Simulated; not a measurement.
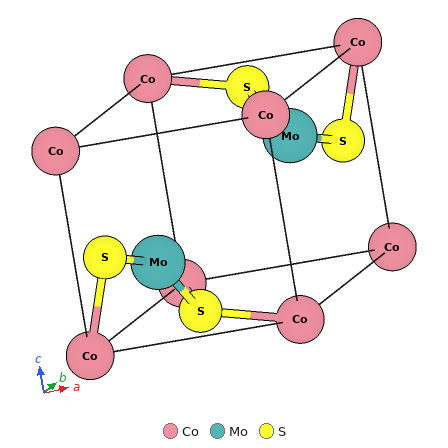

System: a slab cut from CoMo₂S₄ (slab content CoMo₄S₈), space group C2/m (No. 12). The picture shows the bulk cell.

Structure:
```xyz
7
Lattice="6.1922 -1.6013 -0.0001 6.1922 1.6013 -0.0001 -2.4762 0.0000 5.3778" Properties=species:S:1:pos:R:3 pbc="T T T"
Co    0.0000    0.0000    0.0000
Mo    7.4640    0.0000    3.6694
Mo    2.4442    0.0000    1.7082
S     5.4080    0.0000    5.2516
S     4.5002    0.0000    0.1260
S     9.7557    0.0000    3.0746
S     0.1525    0.0000    2.3030
```

Input of one of the runs behind the figure:
```
crystal:
  lattice:
    - [3.2026045142, 0.0, 0.0]
    - [0.0, 5.9205341724, 0.0]
    - [0.0, 0.0, 24.0455289154]
  atoms:
    - { symbol: S, position: [0.0, 0.3425556224, 0.3119082981] }
    - { symbol: S, position: [0.5, 0.8611261672, 0.3278111986] }
    - { symbol: Mo, position: [0.5, 0.4731459115, 0.3779589013] }
    - { symbol: Mo, position: [0.0, 0.0894094422, 0.388128726] }
    - { symbol: S, position: [0.0, 0.7014291865, 0.4382764288] }
    - { symbol: S, position: [0.5, 0.2199997312, 0.4541793293] }
    - { symbol: Co, position: [0.5, 0.5625553537, 0.5] }
    - { symbol: S, position: [0.5, 0.9051109761, 0.5458206707] }
    - { symbol: S, position: [0.0, 0.4236815208, 0.5617235712] }
    - { symbol: Mo, position: [0.0, 0.0357012652, 0.611871274] }
    - { symbol: Mo, position: [0.5, 0.6519647958, 0.6220410987] }
    - { symbol: S, position: [0.5, 0.2639845402, 0.6721888014] }
    - { symbol: S, position: [0.0, 0.7825550849, 0.6880917019] }
basis:
  ecutwfc: 420
kpoints:
  mp_grid: { grid: [11, 6, 1] }
hamiltonian:
  xc: pbe
scf:
  occupations: { method: gaussian, width: 0.1 }
output:
  forces: true
  eigenvalues: true
relax:
  adjacent_minimum: "off"
  f_tol: 0.02
  max_steps: 60
efield:
  axis: 3
  dipole_correction: true
```

Method: spacing and rumpling of the atomic planes of a slab cut from the relaxed bulk cell along the Miller plane (conventional indices), bottom to top, after all atoms relax, plane waves with PAW datasets, Γ-centred k mesh. Level: PBE, no spin polarisation.

| setting | value |
| --- | --- |
| space group in which the indices count | 12 |
| Miller index h | 1 |
| Miller index k | 0 |
| Miller index l | 0 |
| top plane | S |
| bottom plane | S |
| planes | 11 |
| surface cell | (1, 1) |
| slab thickness as cut | 9.05 Å |
| vacuum | 15 Å |
| surface area | 18.96 Å² |
| surface a | 3.203 Å |
| surface b | 5.921 Å |
| surface angle | 90 ° |
| slab atoms | 13 |
| excess atoms | Mo2 S4 |
| wave cutoff | 420 eV |
| k mesh | 11×6×1 |
| occupations | Gaussian |
| smearing width | 0.1 eV |
| boundary | dipole corrected |

Describe the result: the spacing change of each pair of planes. The cases: 1–2; 2–3; 3–4; 4–5; 5–6; 6–7; 7–8; 8–9; 9–10; 10–11.

The least value, −0.118 Å, is that of 2–3 and 9–10, and the largest, 0.127 Å, that of 1–2 and 10–11. In rising order: 2–3 (−0.118), 9–10 (−0.118), 4–5 (−0.061), 7–8 (−0.061), 6–7 (0.015), 5–6 (0.016), 3–4 (0.063), 8–9 (0.063), 1–2 (0.127), 10–11 (0.127), in Å. The spacing to next, in Å, is 0.510 for 1–2, 1.210 for 2–3, 1.391 for 3–4, 0.321 for 4–5, 1.117 for 5–6, 1.117 for 6–7, 0.321 for 7–8, 1.391 for 8–9, 1.210 for 9–10 and 0.510 for 10–11. The content of the two planes is S and S for 1–2, S and Mo2 for 2–3, Mo2 and S for 3–4, S and S for 4–5, S and Co for 5–6, Co and S for 6–7, S and S for 7–8, S and Mo2 for 8–9, Mo2 and S for 9–10 and S and S for 10–11.

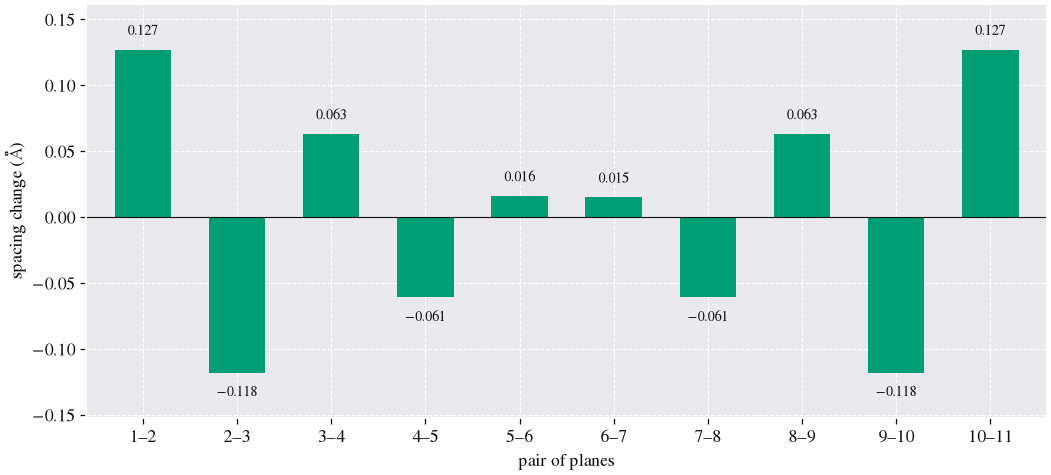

Note: k mesh lowers the symmetry; no spin polarisation, a magnetic state may lie lower.

Wall time of the runs: PBE single point (2 runs, 7 to 13 atoms), 47 to 93 s each; PBE relaxation (13 atoms), 10 min; PBE cell relaxation (7 atoms), 36 min. They ran on one thread (processor not recorded). Each time covers all that its run computed. The program was a development build.
